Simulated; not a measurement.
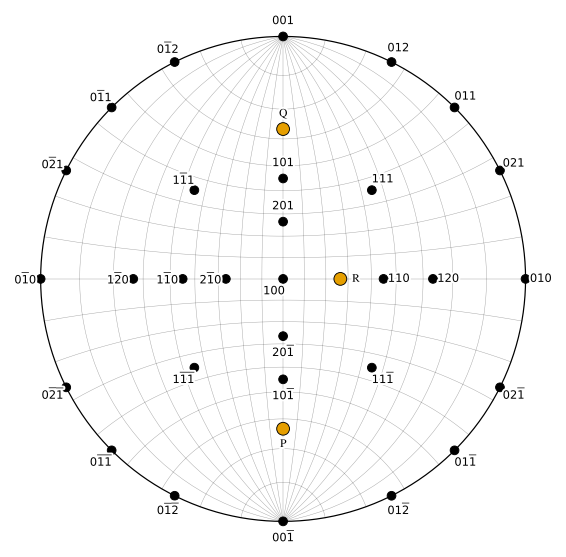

For HgF2, the end point of a relaxation with DFT PBE+D3(BJ), scalar-relativistic, plane waves, PAW: stereographic projection of plane normals (upper hemisphere) centred on (1 0 0). The drawing is computed from the coordinates (standard cell, symmetry found to 0.002 Å).

a = 5.607 Å, b = 5.607 Å, c = 5.607 Å, α = 90.00°, β = 90.00°, γ = 90.00°.

Question: Index the poles marked P, Q, R.

Answer: P is (1 0 −2), 63.4° from the centre; Q is (1 0 2), 63.4° from the centre; R is (2 1 0), 26.6° from the centre.

Question: What is the angle between the normals of (1 −1 0) and (0 −2 1), and what are their d_hkl = 1/|g|?

Answer: 50.8°; d = 3.965 Å and 2.508 Å.

Run time: a run of the PBE+D3(BJ) cell relaxation behind this (3 atoms in its input) took 17 s (wall time) on one thread of Arm Neoverse N1. The host was shared with other jobs. The program was a development build.
